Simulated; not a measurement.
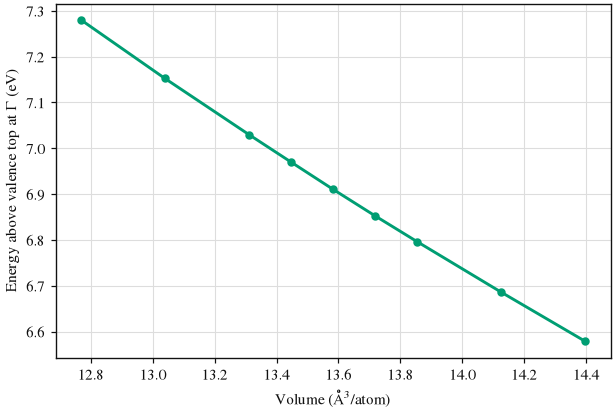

Lowest conduction level at Γ, counted from the valence-band top at X.

System: fluorite-type CaF2, space group Fm-3m (No. 225), 3 atoms in the primitive cell. The cell is scaled uniformly. Level of theory: LDA, all-electron LAPW, no spin polarisation, no spin-orbit coupling, 10×10×10 k mesh.

**How does this level move from 12.77 Å³/atom to 14.40 Å³/atom?**

Γ falls by 0.70 eV.

**What is the deformation potential dE/d ln V?**

A straight line against ln V has a slope of −5.8 eV at Γ.

The values:
```
       volume  Γ (eV)  pressure (GPa)
12.77 Å³/atom    7.28            −1.4
13.04 Å³/atom    7.15            −3.3
13.31 Å³/atom    7.03            −5.0
13.45 Å³/atom    6.97            −5.7
13.58 Å³/atom    6.91            −6.5
13.72 Å³/atom    6.85            −7.1
13.85 Å³/atom    6.80            −7.8
14.13 Å³/atom    6.69            −9.0
14.40 Å³/atom    6.58           −10.0
```

LDA, GGA and most meta-GGA functionals understate gaps.

Time and hardware: 9 timed runs behind this (inputs of 3 atoms) took 14 to 19 s of wall time each (median 16 s), on one thread of Arm Neoverse V1 or Arm Neoverse V2. The hosts were shared, so the times are rough. The program was a development build.
